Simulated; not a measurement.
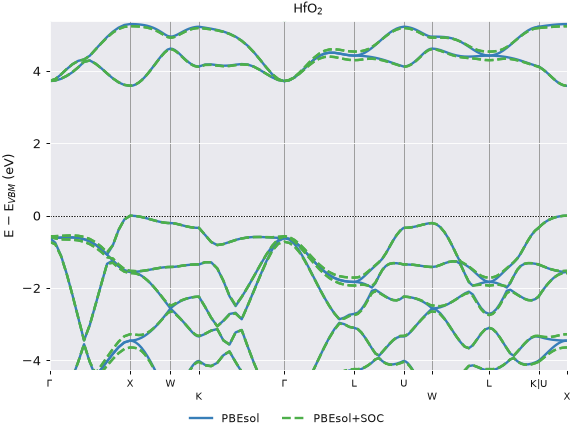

Band structures of fluorite-type HfO2, space group Fm-3m (No. 225), 3 atoms in the primitive cell (cubic a = 5.115 Å), by two methods on the same cell. Each is counted from its own valence-band top.

> How do the methods compare?

The gap hardly changes: PBEsol gives a gap of 3.59 eV along the path and PBEsol+SOC gives a gap of 3.59 eV along the path.

Settings. PBEsol: built-in PAW, no spin polarisation, no spin-orbit coupling, 9×9×9 k mesh, 420 eV cutoff, Fermi-Dirac smearing of 0.05 eV. PBEsol+SOC: built-in PAW, spin-orbit coupling, no magnetisation, 7×7×7 k mesh, 420 eV cutoff, Fermi-Dirac smearing of 0.05 eV.

The cell is at −10 GPa in PBEsol+SOC and −10 GPa in PBEsol. The PAW data sets were made with another functional. LDA, GGA and most meta-GGA functionals understate gaps. The usual form of HfO2 is monoclinic (baddeleyite).

Of two timed runs behind this (inputs of 3 atoms), the shorter took 0.85 s of wall time and the longer 28 s, on 2 threads of AMD EPYC 9B45 (Zen 5) or Arm Neoverse V1. The hosts were shared, so the times are rough. The program was a development build.
